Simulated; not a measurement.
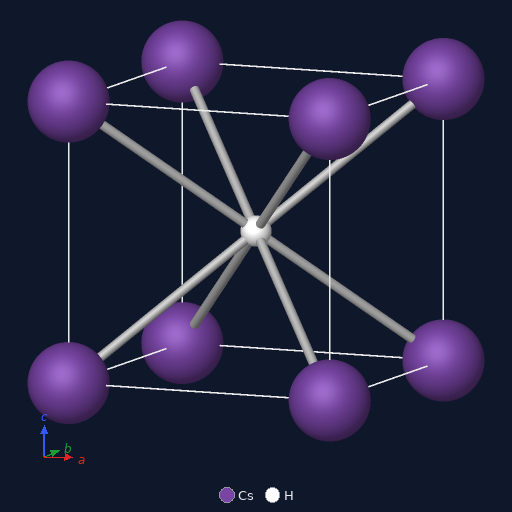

System: CsH, space group Pm-3m (No. 221). The picture shows the cell.

Starting cell:
```yaml
crystal:
  lattice:
    - [3.81841, 0.00000, 0.00000]
    - [0.00000, 3.81841, 0.00000]
    - [0.00000, 0.00000, 3.81841]
  atoms:
    - { symbol: Cs, position: [0.00000, 0.00000, 0.00000] }
    - { symbol: H, position: [0.50000, 0.50000, 0.50000] }
```

How it was computed, with an electronic-structure code: all atoms of one element of a crystal moved along a line, all else fixed, by plane-wave density functional theory with PAW datasets, free energies less that of the undisturbed cell; scalar-relativistic. Level: LDA, no spin polarisation.

- wave cutoff: 420 eV
- k mesh: 8×8×8
- occupations: Gaussian
- smearing width: 0.05 eV
- k shift: (0, 0, 0) (mesh steps)
- start: as given
- moved element: H
- direction: (0, 0, 1) (Cartesian unit vector)

The points at displacement −0.375, −0.125, 0.25 and 0.5 follow from computed ones by symmetry.

What does the calculation give for the energy change against displacement? The displacement takes the values −0.5000, −0.3750, −0.2500, −0.1250, 0.0000, 0.0625, 0.1250, 0.1875, 0.2500, 0.3125, 0.3750, 0.4375, 0.5000 Å.

The energy rises on both sides of the starting structure, which is therefore the lowest of these points. The energy change is 0.0399 eV/cell at displacement −0.5000 Å and 0.0399 eV/cell at 0.5000 Å; the lowest computed point is at displacement 0.0000 Å (0.0000 eV/cell). The harmonic force constant k (E = k x²/2 near the start) is 0.29 eV/Å².

```json
{"displacement (Å)": "-0.5000", "energy change (eV/cell)": "0.0399"}
{"displacement (Å)": "-0.3750", "energy change (eV/cell)": "0.0216"}
{"displacement (Å)": "-0.2500", "energy change (eV/cell)": "0.0093"}
{"displacement (Å)": "-0.1250", "energy change (eV/cell)": "0.0023"}
{"displacement (Å)": "0.0000", "energy change (eV/cell)": "0.0000"}
{"displacement (Å)": "0.0625", "energy change (eV/cell)": "0.0006"}
{"displacement (Å)": "0.1250", "energy change (eV/cell)": "0.0023"}
{"displacement (Å)": "0.1875", "energy change (eV/cell)": "0.0052"}
{"displacement (Å)": "0.2500", "energy change (eV/cell)": "0.0093"}
{"displacement (Å)": "0.3125", "energy change (eV/cell)": "0.0148"}
{"displacement (Å)": "0.3750", "energy change (eV/cell)": "0.0216"}
{"displacement (Å)": "0.4375", "energy change (eV/cell)": "0.0300"}
{"displacement (Å)": "0.5000", "energy change (eV/cell)": "0.0399"}
```

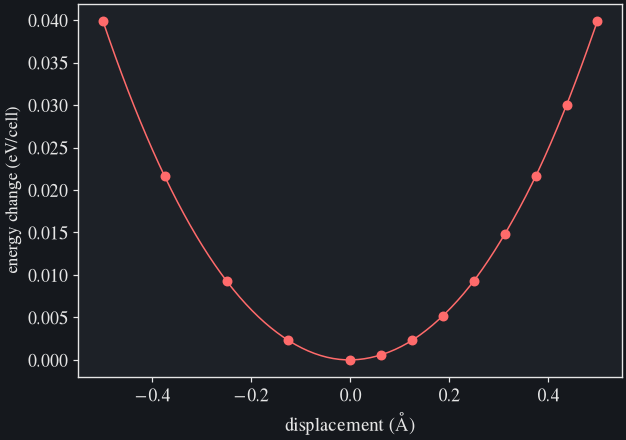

Limits of the calculation: reference crystal is not relaxed.

Timing: 8 of the runs behind this (LDA single point; inputs of 2 atoms) needed 2.2 to 6.4 s of wall time each (median 6.3 s), on one thread (processor not recorded). The program was a development build.
